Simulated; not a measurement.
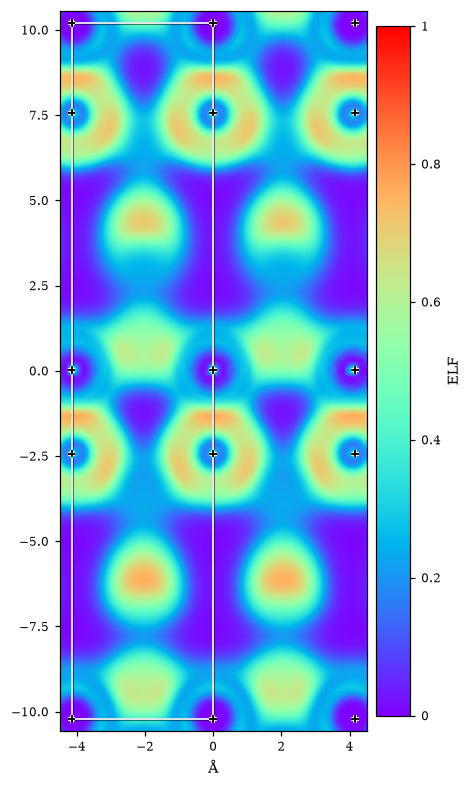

The electron localisation function on a plane through atoms (crosses mark nuclei in the plane).

Computed with an electronic-structure code, Kohn-Sham DFT of a periodic cell, PBEsol, built-in PAW.

Candidates:
A. FeClO, a = 3.01 Å, b = 3.58 Å, c = 5.90 Å, α = 90.00°, β = 90.00°, γ = 90.00°. Space group Pmmn; computed pressure about 30 GPa in this cell; spin-polarised.
B. CrSBr, a = 3.54 Å, b = 4.76 Å, c = 8.39 Å, α = 90.00°, β = 90.00°, γ = 90.00°. Space group Pmmn; a structure from a database of computed crystals, not necessarily the ambient phase; not relaxed (largest force 0.7 eV/Å); computed pressure about 3 GPa in this cell; spin-polarised.
C. InGaAs₂, a = 4.15 Å, b = 4.15 Å, c = 20.42 Å, α = 90.00°, β = 90.00°, γ = 120.00°. Space group R3m; a structure from a database of computed crystals, not necessarily the ambient phase.

> Which system is this?

Candidate C: InGaAs₂ on the (100) plane of the conventional cell, which holds In, As and Ga. Ga–As (2.45 Å): the ELF peaks at about 0.75 between the atoms, as expected for a shared electron pair. In–As (2.63 Å): the ELF peaks at about 0.75 between the atoms, as expected for a shared electron pair.

Wall times: PBEsol single point (6 atoms), 15 s; PBEsol cell relaxation (2 runs, 4 to 6 atoms), 57 s to 4.3 min each. They ran on 2 threads of Arm Neoverse V1. Each time covers all that its run computed. The hosts were shared, so the times are rough. The program was a development build.
